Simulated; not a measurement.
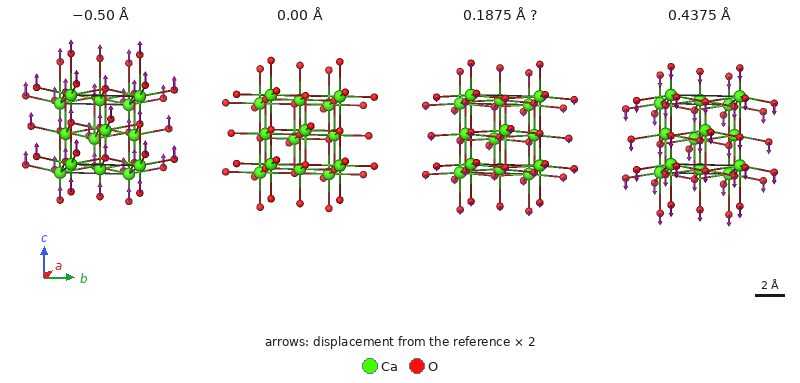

Energy scan for solid CaO (Fm-3m), in which the whole O sublattice is shifted rigidly, towards the nearest copy of atom 1 (Ca) at 2.449 Å, all else fixed. Style: ball-and-stick. Shown: the conventional cell (4 times the calculation's cell), along the a axis, with a slight tilt. Purple arrows: displacements from the reference. Lengths and directions refer to the drawn axes.

Method: DFT r2SCAN, scalar-relativistic, plane waves, PAW. Set-up: plane-wave cutoff 500 eV; k-point mesh 8 × 8 × 8; occupations gaussian; smearing width 0.05 eV; no spin polarisation. Energies (free energies at the smearing named) are counted from the cell as listed in its source, which wasn't relaxed.

```tsv
displacement (Å)	ΔE (meV/cell)
−0.5000	580
−0.2500	91
0.0000	0
0.0625	5
0.1250	20
0.1875	?
0.3125	157
0.3750	254
0.4375	390
```

Q: One row is withheld. What is its energy?

A: A straight line between the two neighbours gives 66 meV/cell. A cubic through the four nearest rows (0.0625, 0.1250, 0.3125, 0.3750) gives, with Lagrange weights, (−0.3000)(5) + (1.0000)(20) + (0.5000)(157) + (−0.2000)(254) = 46 meV/cell. The calculation gives 47 meV/cell, so the cubic is 1 meV/cell too low and the straight line 19 meV/cell too high, as the curve bends upwards here.

The whole profile:

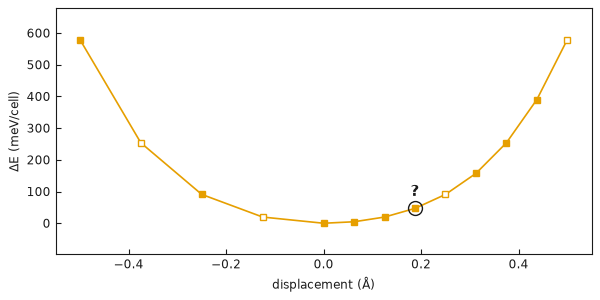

Timing: 9 of the runs behind this (r2SCAN single point; inputs of 2 atoms) needed 2.9 to 7 s of wall time each (median 5.5 s), on one thread of Arm Neoverse V1. Launch command: `dft run input.yaml --threads 1 --pin off --max-ram 2560MiB --backend cpu --events-out ev --progress --plain --runs-dir out`. The hosts were shared, so the times are rough. The program was a development build.
